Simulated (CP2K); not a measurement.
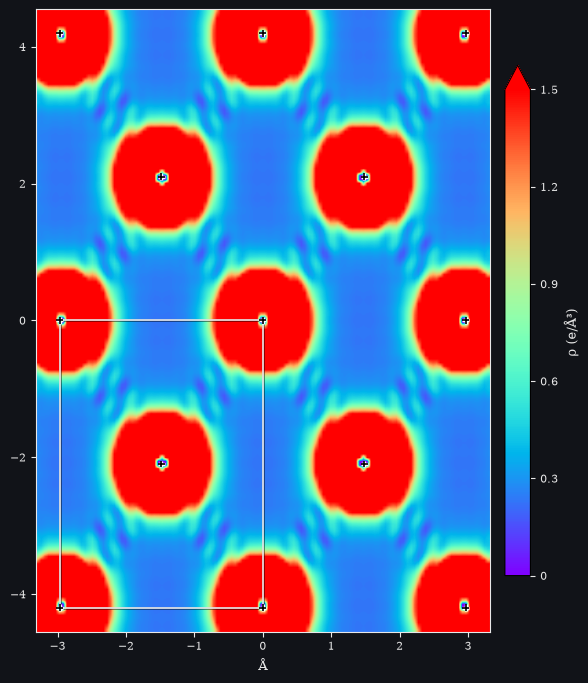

The valence electron density on a plane through atoms (crosses mark nuclei in the plane).

The calculation used CP2K, Kohn-Sham DFT of a periodic cell, PBEsol, GTH-PBE with UZH-TZVP basis (short-range sets on d metals).

Candidates:
A. Cr, a = 2.97 Å, b = 2.97 Å, c = 2.97 Å, α = 90.00°, β = 90.00°, γ = 90.00°. Space group Im-3m; a structure from a database of computed crystals, not necessarily the ambient phase; computed pressure about −32 GPa in this cell; spin-polarised, but the moments vanished.
B. NiI$_{2}$, a = 3.89 Å, b = 3.89 Å, c = 19.63 Å, α = 90.00°, β = 90.00°, γ = 120.00°. Space group R-3m; not relaxed (largest force 0.9 eV/Å); computed pressure about −2 GPa in this cell; spin-polarised.

Which system is this?

Answer. Candidate A: Cr on the (011) plane of the conventional cell, which holds Cr. Cr–Cr (2.57 Å): ρ is about 0.39 e/Å³ halfway.

Timing: of two timed runs behind this (PBEsol single point), the shorter needed 8.3 min of wall time and the longer 9.9 min, on one thread of Arm Neoverse V2 or Intel Xeon Platinum 8259CL (Skylake/Cascade Lake). The hosts were shared, so the times are rough.
